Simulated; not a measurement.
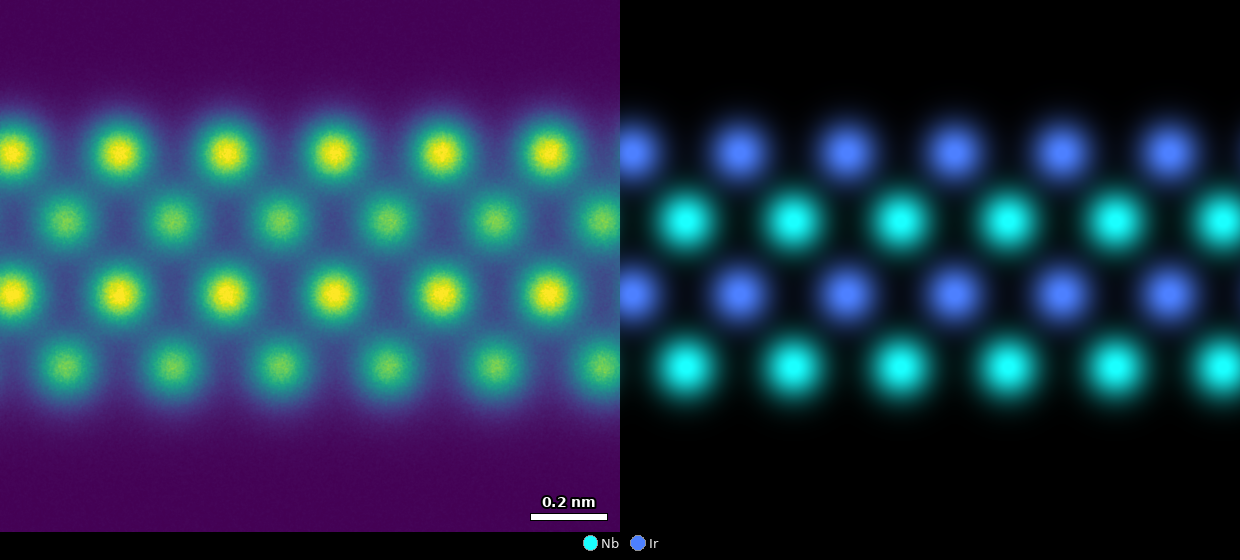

Cross-section of a (001) slab of NbIr (P4/mmm), seen along a direction in its plane, the normal pointing up. Simulated as the projected potential of neutral atoms (B = 0.8 Å²) blurred by a 1.20 Å probe, the thin-sample limit of integrated differential phase contrast. Shot noise was added. Structure used: the geometry relaxed in a fixed cell under constraints with the program, DFT PBE, scalar-relativistic, plane waves, PAW. The right panel is a simulated map of the elements in the same area (atoms counted along the beam, one colour per element).

Question: How many atomic planes does the slab have, and what do they hold from top to bottom?

Answer: 4 planes (atoms within 0.35 Å in height count as one plane):

```csv
plane,content,depth below the top plane (Å)
1,Ir,0.0
2,Nb,1.8
3,Ir,3.8
4,Nb,5.7
```

Question: How thick is it, and how does it end on either side?

Answer: The outermost planes are 5.7 Å apart. The upper face ends in Ir and the lower in Nb, so the sequence of planes is different from the two sides.

The PBE relaxation behind this (4 atoms in its input) took 46 s (wall time) on one thread (processor not recorded). The program was a development build.
